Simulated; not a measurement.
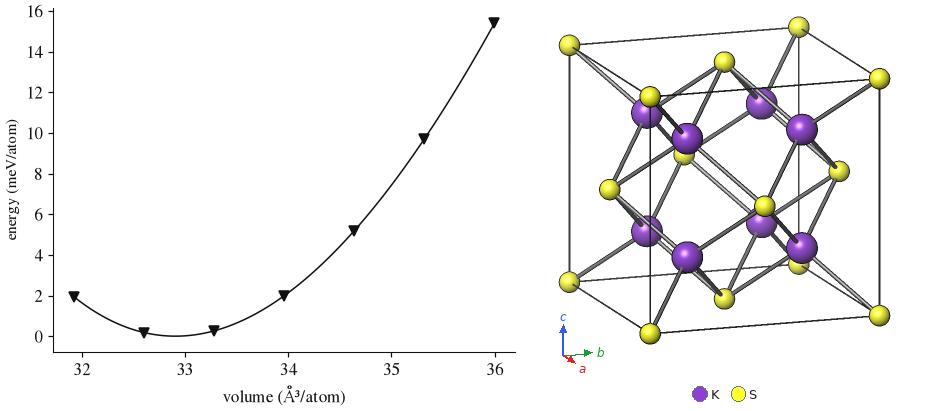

The plot gives the computed energy against volume for K₂S, space group Fm-3m (No. 225). The conventional cell is drawn beside the plot.

Structure:
```
CELL_PARAMETERS angstrom
0.00000 3.70694 3.70694
3.70694 0.00000 3.70694
3.70694 3.70694 0.00000
ATOMIC_POSITIONS crystal
K 0.25000 0.25000 0.25000
K 0.75000 0.75000 0.75000
S 0.00000 0.00000 0.00000
```

Calculation: all-electron LAPW DFT, no spin polarisation; energies at scaled volumes of the given cell, shape and fractions fixed, counted from the fit's minimum, third-order Birch-Murnaghan fit. Level: PBEsol.

| setting | value |
| --- | --- |
| k mesh | 6×6×6 |
| occupations | Fermi–Dirac |
| smearing width | 0.05 eV |
| potentials | all electron LAPW, scalar relativistic |
| program settings | basis error eV/atom 0.002 |

This calculation gives: equilibrium volume 32.91 Å³/atom and bulk modulus 20.0 GPa.

Now the level changes from PBEsol to r2SCAN. How do these quantities change?

The equilibrium volume rises from 32.91 to 33.85 Å³/atom (+2.9 %) and the bulk modulus hardly changes (20.0 and 20.2 GPa).

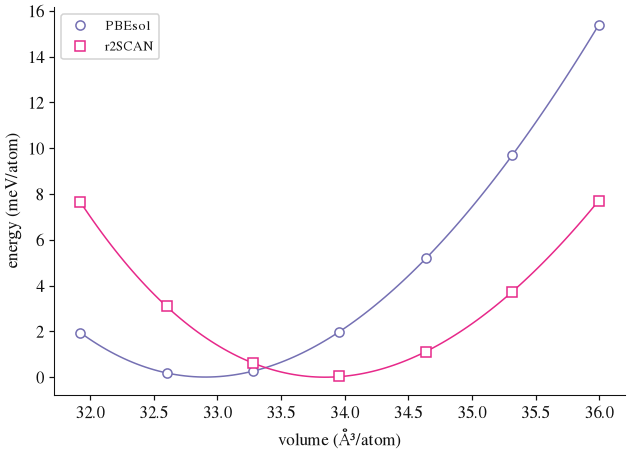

The two results together.

V0 and the bulk modulus come from third-order Birch–Murnaghan fits.

Wall time of the runs with 3 atoms in the input: PBEsol equation of state, 14 s; r2SCAN equation of state, 19 s. They ran on 2 threads of Arm Neoverse V1. This isn't a like-for-like benchmark. The hosts were shared with other jobs. The program was a development build.
